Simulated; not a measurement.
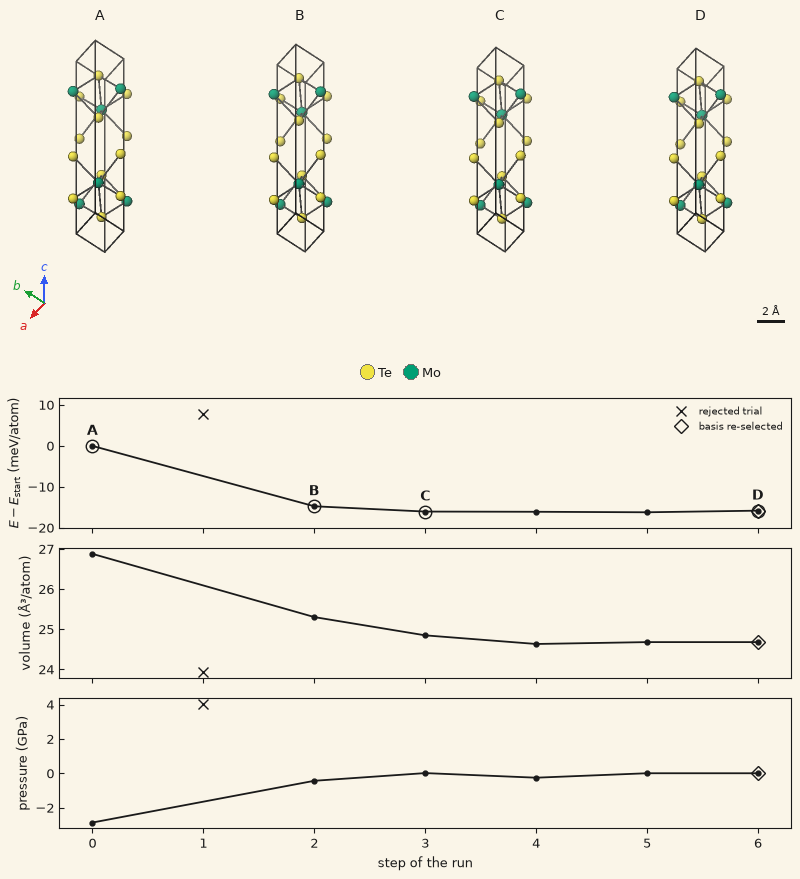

Frames of a relaxation of solid Te₂Mo (set up in P6_3/mmc), marked on the history of the run. Style: ball-and-stick. Shown: the cell of the calculation, from a free direction.

The calculation used DFT PBEsol, scalar-relativistic, plane waves, PAW.

The input:
```yaml
crystal:
  lattice:
    - [3.5656545593, 0.0, 0.0]
    - [-1.7828272797, 3.0879474295, 0.0]
    - [0.0, 0.0, 14.64777841]
  atoms:
    - { symbol: Te, position: [0.33333333, 0.66666667, 0.62782269] }
    - { symbol: Te, position: [0.66666667, 0.33333333, 0.12782269] }
    - { symbol: Te, position: [0.66666667, 0.33333333, 0.37217731] }
    - { symbol: Te, position: [0.33333333, 0.66666667, 0.87217731] }
    - { symbol: Mo, position: [0.33333333, 0.66666667, 0.25] }
    - { symbol: Mo, position: [0.66666667, 0.33333333, 0.75] }
basis:
  ecutwfc: 420
kpoints:
  mp_grid: { grid: [12, 12, 2] }
hamiltonian:
  xc: pbesol
scf:
  occupations: { method: gaussian, width: 0.02 }
output:
  forces: true
  stress: true
  eigenvalues: true
relax:
  adjacent_minimum: "off"
  f_tol: 0.005
  max_steps: 80
  cell: { stress_tol: 0.05 }
```

Command:
```bash
dft run input.yaml --threads 1 --pin off --max-ram 2560MiB --backend cpu --events-out ev --progress --plain --runs-dir out
```

**Describe the path.**

The largest moves relative to the cell, 0.094 Å, are those of Te1, Te2, Te3 and Te4. Te3 goes along +c. Mo stays in place. Cell: a = b 3.566 → 3.494 Å (−2.0 %), c 14.648 → 14.006 Å (−4.4 %). Volume −8.2 %. Near-neighbour distances that change, for instance: Te1–Mo6 2.728 → 2.707 Å. The space group stays P6_3/mmc (No. 194). The energy falls by 15.8 meV per atom in 4 accepted moves (6 points after the start). The largest force component goes from 0.11 to 0.0028 eV/Å. Pressure: −2.85 GPa at the start and 0.01 GPa at the end. The line search rejected the trial step at point 1 of the run, counted from 0. At 1 point the geometry stayed and the basis and grid were re-selected for the new cell (energy shift of 0.4 meV per atom at most each time). Cost: 2.3 min on 1 thread of Arm Neoverse V2, on a shared host, peak memory 0.62 GiB. Energy changes below include the shifts from bases selected anew. From step 0 to 2: Te atoms move most (0.05 Å), volume −5.9 %, energy −14.7 meV per atom. From step 2 to 3: Te atoms move most (0.03 Å), volume −1.8 %, energy −1.3 meV per atom. From step 3 to 6: volume −0.7 %, energy +0.2 meV per atom.

| step | E − E(0), meV/atom | largest force component, eV/Å | pressure, GPa | volume, Å³/atom | note |
| --- | --- | --- | --- | --- | --- |
| 0 | 0.00 | 0.1139 | -2.85 | 26.880 |  |
| 1 | 7.90 | 0.1691 | 4.03 | 23.928 | rejected |
| 2 | -14.74 | 0.0051 | -0.43 | 25.305 |  |
| 3 | -16.03 | 0.0443 | 0.02 | 24.850 |  |
| 4 | -16.08 | 0.0710 | -0.25 | 24.635 |  |
| 5 | -16.20 | 0.0027 | 0.01 | 24.682 |  |
| 6 | -15.81 | 0.0028 | 0.01 | 24.682 | same geometry, new basis |
